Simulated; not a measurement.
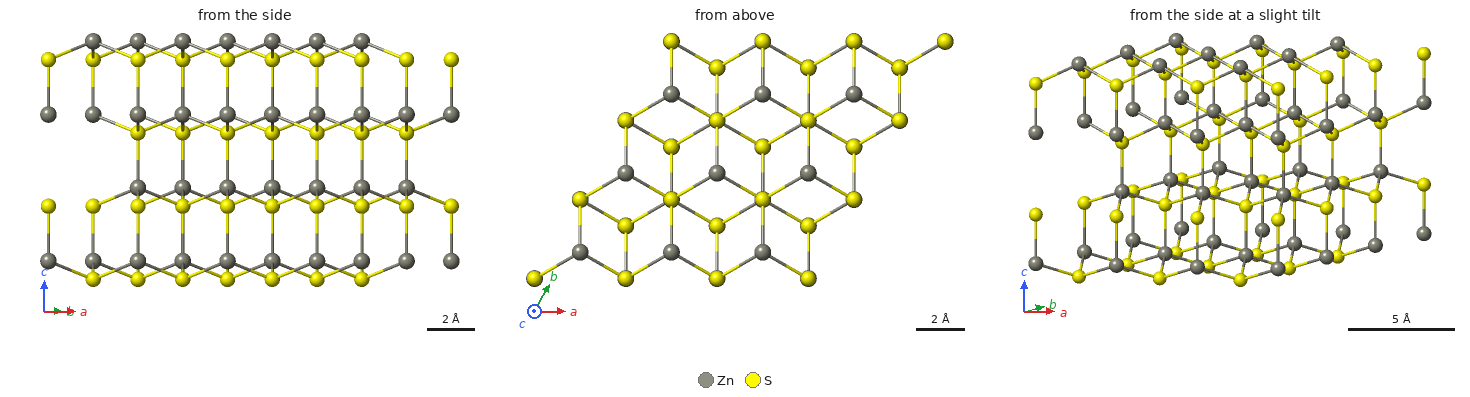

A ball-and-stick picture of a periodic slab, seen from the side, from above and from the side at a slight tilt. The surface normal points up in side views; the vacuum is left out. 3×3 cells are drawn in the plane, with atoms at the edges repeated.

The cell holds 4 Zn, 4 S.

Q: Which elements lie outermost on each side?

A: The top face ends in Zn, the bottom face in S. The faces differ, so the slab can carry a dipole.

Q: Give the thickness from the bottom atom to the top atom.

A: About 10 Å from the lowest to the highest atom.

Q: Give the sequence of planes from the top.

A: Eight planes: Zn / S / Zn / S / Zn / S / Zn / S.

The initial geometry was a structure as deposited in the Crystallography Open Database. The crystal was then opened or pressed together across a cut. A calculation with the program used it as input.

At this level of theory the run's own cell isn't at rest (forces up to 1.1 eV/Å), so its distances can differ from those at equilibrium, the more so the softer the solid.

Run time: a run of the PBE single point behind this (8 atoms in its input) needed 10 s of wall time on 2 threads of Intel Xeon Platinum 8259CL (Skylake/Cascade Lake), with a peak memory of 0.58 GiB. The host was shared, so the time is rough. The program was a development build.
